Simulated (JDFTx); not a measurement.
## MgI$_{2}$: 7 runs along one coordinate

System: MgI$_{2}$ (P-3m1, 3 atoms in the cell).
Method: Kohn-Sham DFT of a periodic cell, PBEsol, PseudoDojo-SR-PBEsol-0.4.1-standard, no spin polarisation (JDFTx 1.7.0 (patched build)).

The 7 runs differ only in the geometry, by an even scaling of the cell at fixed fractional positions. The structure derives from an entry of the Crystallography Open Database.

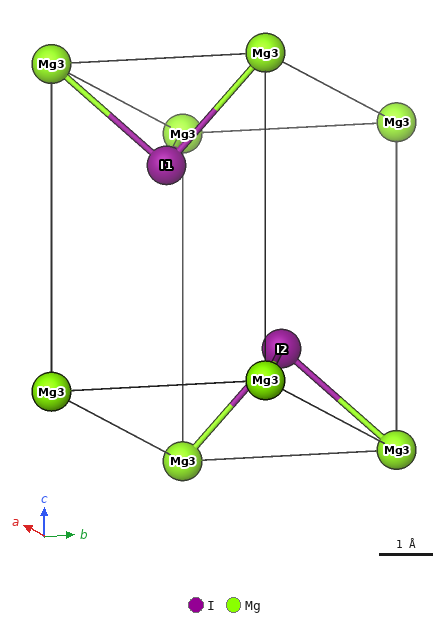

Figure 1. The structure of run 4 (ball-and-stick view of the cell of the calculation, seen at an oblique angle; atoms are numbered from 1 in the order of the input). An atom can appear more than once, as a periodic image.

## Input of run 4
```
lattice \
    7.8234661560    -3.9117330780     0.0000000000 \
    0.0000000000     6.7753204368     0.0000000000 \
    0.0000000000     0.0000000000    13.0013157374
coords-type Lattice
ion I      0.6666666667     0.3333333333     0.7500000000 1
ion I      0.3333333333     0.6666666667     0.2500000000 1
ion Mg     0.0000000000     0.0000000000     0.0000000000 1

ion-species pseudo/I.upf
ion-species pseudo/Mg.upf
elec-cutoff 42 336
elec-ex-corr gga-PBEsol
kpoint-folding 8 8 4
elec-smearing Fermi 0.0018374661
elec-n-bands 18
electronic-SCF nIterations 100 energyDiffThreshold 1e-09
electronic-minimize nIterations 30 energyDiffThreshold 1e-7
forces-output-coords Cartesian

dump-name run.$VAR
dump End Ecomponents EigStats BandEigs Kpoints Forces Stress
```

Command:
```bash
jdftx -c 1 -i MgI2.in -o MgI2.out
```

Run 6 differs from it as follows:
```diff
-    7.8234661560    -3.9117330780     0.0000000000 \
-    0.0000000000     6.7753204368     0.0000000000 \
-    0.0000000000     0.0000000000    13.0013157374
+    7.9264183063    -3.9632091532     0.0000000000 \
+    0.0000000000     6.8644796143     0.0000000000 \
+    0.0000000000     0.0000000000    13.1724053014
```

## Results, with one run withheld

```tsv
run	volume per atom (Å³)	free energy per atom, from the lowest run given (meV)	pressure (GPa)	gap on the mesh (eV)
1	31.998	4.43	1.24	3.48
2	32.679	0.71	0.49	3.47
3	33.360	0.00	−0.17	3.46
4	34.041	1.97	−0.77	3.44
5	34.722	6.34	−1.30	3.41
6	35.402	?	?	?
7	36.083	21.32	−2.21	3.29
```

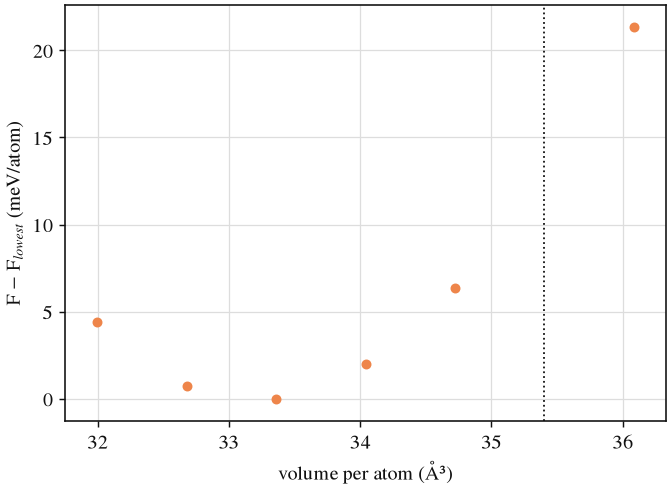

Figure 2. Free energy per atom of the runs given; the dotted line marks run 6.

Estimate the energy of run 6 from the others.

A cubic polynomial in V^(−2/3) (the Birch–Murnaghan form), fitted to the 6 runs given, misses them by under 0.01 meV per atom. With x = V^(−2/3) − 0.09572 Å⁻², it reads F = 0.87168 − 1732 x + 7.8084e+05 x² + 1.5511e+06 x³ (meV per atom). At run 6 it gives 12.86 meV per atom, and the run itself gives 12.86. The slope of the fit gives a pressure −dF/dV of −1.77 GPa there, and the run prints −1.78 GPa. The fit has its minimum at 33.191 Å³ per atom, where V d²F/dV² gives 31.6 GPa. Cell shape and fractional positions are held, so this is the stiffness under even scaling; the relaxed bulk modulus wasn't computed and can be far lower in a crystal of layers, chains or molecules like this one. The gap on the mesh goes, without turning, from 3.48 eV in run 1 to 3.29 eV in run 7; run 6 has 3.36 eV. These are gaps of this functional on this mesh, which can miss the band edges; they aren't the measured gap.

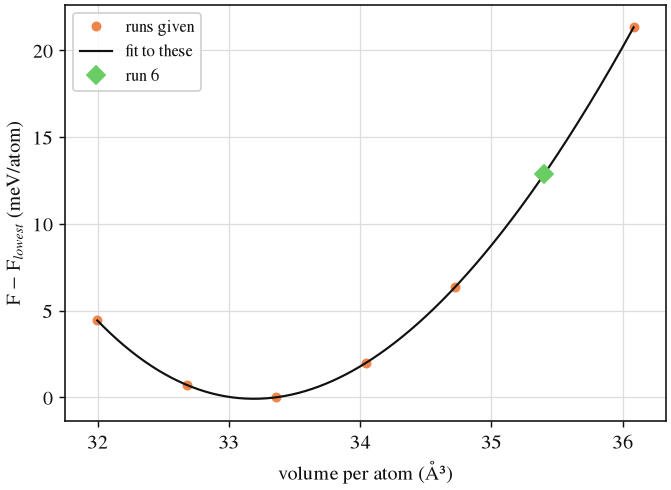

Figure 3. The fit and the withheld run.

## Some lines of the output (run 6)
```
[...]
unit cell volume = 716.72
     Etot =      -82.7309551581414837
        F =      -82.7309551581414837
	HOMO-LUMO gap: +0.123464
	Optical gap  : +0.123464 at state 0 ( [ +0.000000 +0.000000 +0.000000 ] spin 0 )
```

Time and hardware: 7 timed runs behind this (PBEsol equation of state; inputs of 3 atoms) took 3.4 to 3.6 min of wall time each (median 3.5 min), on one thread of Arm Neoverse V2. The hosts were shared with other jobs.
